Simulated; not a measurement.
## Electronic structure of NaFeO2 in real space

```
CELL_PARAMETERS angstrom
5.65249 0.00000 0.00000
9.65656 5.87821 0.00000
4.82828 1.35399 2.60865
ATOMIC_POSITIONS crystal
Na 0.00000 0.00000 0.00000
Na 0.00000 0.50000 0.00000
Fe 0.50000 0.25000 0.50000
Fe 0.50000 0.75000 0.50000
O 0.22200 0.11100 0.22200
O 0.22200 0.61100 0.22200
O 0.77800 0.38900 0.77800
O 0.77800 0.88900 0.77800
```

Space group R-3m; computed pressure about 13 GPa in this cell; not the lowest SCF solution found, which lies 10 meV/atom lower; Hubbard U of 4.69 eV on Fe d only; site moments Fe: +4.0 μB (×2) in one cell of 8 atoms, with smaller moments on O (up to +0.29 μB) (parallel moments (a ferromagnetic arrangement) in this solution); spin-polarised.

The calculation used DFT, PAW plane waves, r2SCAN+U.

Core electrons are frozen (PAW), and the valence fields are smoothed inside the atomic spheres.

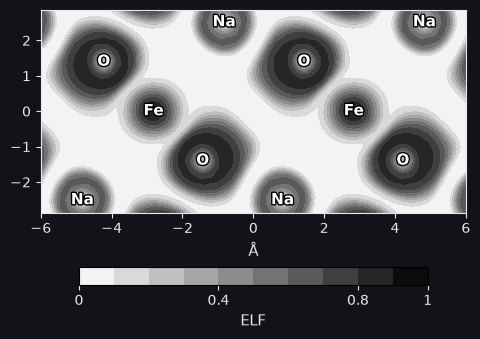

Figure 1. ELF on the (101̄) plane of the calculation cell.

Q: What do the fields say about this system?

A: The plane passes through Na, Fe and O nuclei. Fe–O (1.98 Å): the ELF peaks at about 0.85 in the valence shell of O, 0.6 Å from its nucleus, and is about 0.20 at the midpoint (no shared electron pair shows on this line). Na–O (2.51 Å): the ELF is about 0.15 at the midpoint; an ionic contact with no shared pair. The features right at Na and Fe lie inside the PAW spheres, where the map follows smoothed inner orbitals and isn't to be read closely.

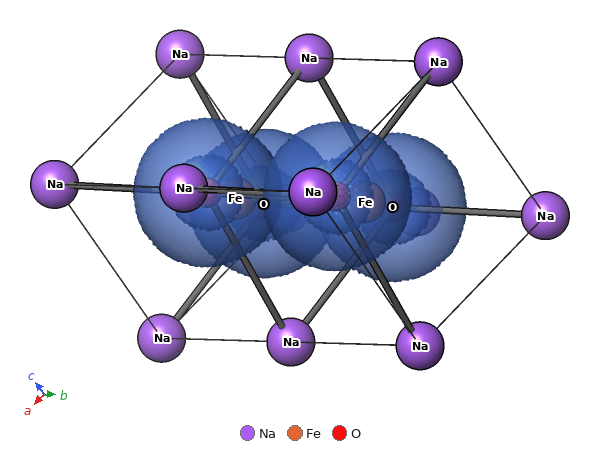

Figure 2. Isosurface of the ELF at 0.75 (blue), seen slightly off an axis. Core shells are left out. Sticks mark near contacts.

Q: Where are the electrons localised?

A: At this value the surface marks out four regions wrapped around O (the valence shell of each), counted in one cell of 8 atoms. Any copies at cell faces, edges or corners count once.

Q: How much charge does the calculation move between the atoms?

A: Electrons move from Na and Fe towards O. Bader charges: Na +0.86, Fe +1.94 and O −1.40 e.

Q: Does the calculation make it a metal, or give it a gap?

A: It is gapped, with a Kohn–Sham gap of 2.4 eV on the k-point mesh, an upper bound to the gap of this method.

Run time: the run behind this (8 atoms in its input) took 2.5 min of wall time on one thread (processor not recorded). The program was a development build.
